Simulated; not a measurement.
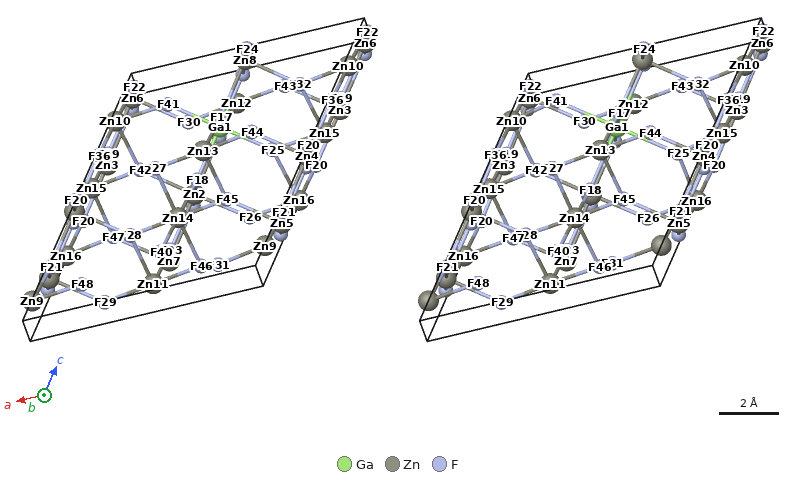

Two geometries of a defect cell of composition Zn$_{15}$GaF$_{32}$ (cell charge −1), drawn at one scale. One is the start of a relaxation, the other its converged end. Style: ball-and-stick. Shown: the cell of the calculation (origin shifted), from a free direction.

Method: DFT PBE, scalar-relativistic, plane waves, PAW. (plane-wave cutoff 420 eV; k-point mesh 2 × 2 × 2; occupations gaussian; smearing width 0.01 eV; mesh shifted by (0.5, 0.5, 0.5); no spin polarisation; atoms relaxed in a fixed cell; force threshold 0.025 eV/Å; at most 45 steps)

Q: Which geometry has the lower energy?

A: The right one is the relaxed one. Case: Ga on a Zn site (a), charge -1, atoms relaxed at the host's cell. The energy falls by 0.724 eV per cell of the calculation in 5 accepted moves (7 points after the start). The largest force component goes from 0.35 to 0.013 eV/Å. The line search rejected the trial step at point 4 of the run, counted from 0. 1 step only repeated the SCF at the same geometry. The largest moves, 0.39 Å, are those of F atoms. By element the largest moves are F 0.39 Å, Zn 0.03 Å. Ga stays in place. The cell doesn't change. Some distances before and after: F–Ga 1.962 → 2.335 Å, F–Ga 1.950 → 2.269 Å, F–Zn 2.172 → 1.983 Å, F–Zn 2.138 → 1.979 Å. Among the angles between lasting bonds that change: F–Zn–F 73.9° → 93.0°, Zn–F–Zn 124.2° → 143.1°, Zn–F–Zn 95.1° → 107.2°.

Limits of the set-up: the cell is charged, on a uniform background, and energies carry no finite-size correction.

Run time: the PBE relaxation behind this (48 atoms in its input) took 1.7 min of wall time on 4 threads of Arm Neoverse V2, with a peak memory of 2.2 GiB. Launch command: `dft run input.yaml --threads 4 --pin off --max-ram 6144MiB --backend cpu --events-out ev --progress --plain --runs-dir out`. The machine was shared, so the time is rough. The program was a development build.
